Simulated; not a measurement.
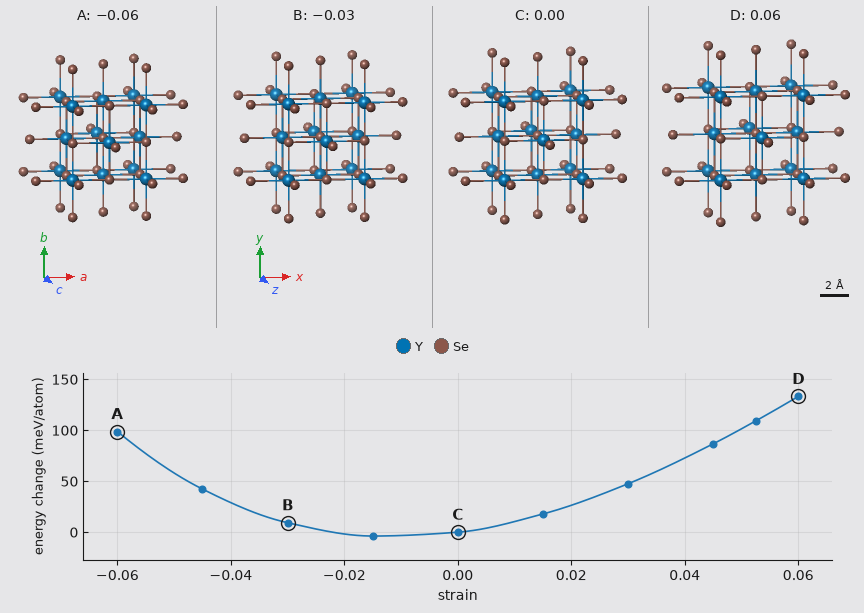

A scan of crystalline YSe (Fm-3m): the cell is strained equally along x and y, with the atoms kept at their fractional coordinates. x, y and z are the Cartesian axes of the input. The lettered frames are marked on the plot. Style: ball-and-stick. Shown: the conventional cell (4 times the calculation's cell), along the c axis, with a slight tilt. Lengths and directions refer to the drawn axes.

Method: DFT PBEsol, scalar-relativistic, plane waves, PAW. Settings: plane-wave cutoff 420 eV; k-point mesh 14 × 14 × 14; occupations gaussian; smearing width 0.15 eV; no spin polarisation. Energies (free energies at the smearing named) are counted from the cell as listed in its source, which wasn't relaxed.

**Read off the main features of the energy profile.**

Of the computed points the lowest is at the strain −0.015, −3.8 meV/atom. At the ends of the scan the energy is 98.8 meV/atom (−0.06) and 133.2 meV/atom (0.06). The unrelaxed reference is under a pressure of −2.5 GPa, which tilts the curve. The distortion takes the space group from Fm-3m to I4/mmm. At the strain −0.06 the cell of the drawing goes a 5.750 → 5.405 Å, b 5.750 → 5.405 Å.

The computed points:

```tsv
strain	energy change (meV/atom)
−0.0600	98.8
−0.0450	42.3
−0.0300	9.3
−0.0150	−3.8
0.0000	0.0
0.0150	17.9
0.0300	47.5
0.0450	86.7
0.0525	109.2
0.0600	133.2
```

Run times: 10 of the runs behind this (PBEsol single point; inputs of 2 atoms) took 3.5 to 5.6 s of wall time each (median 3.9 s), on one thread of Arm Neoverse V2 (where recorded). Launch command of the longest: `dft run input.yaml --threads 1 --pin off --max-ram 2560MiB --backend cpu --events-out ev --progress --plain --runs-dir out`. Some hosts were shared with other jobs. The program was a development build.
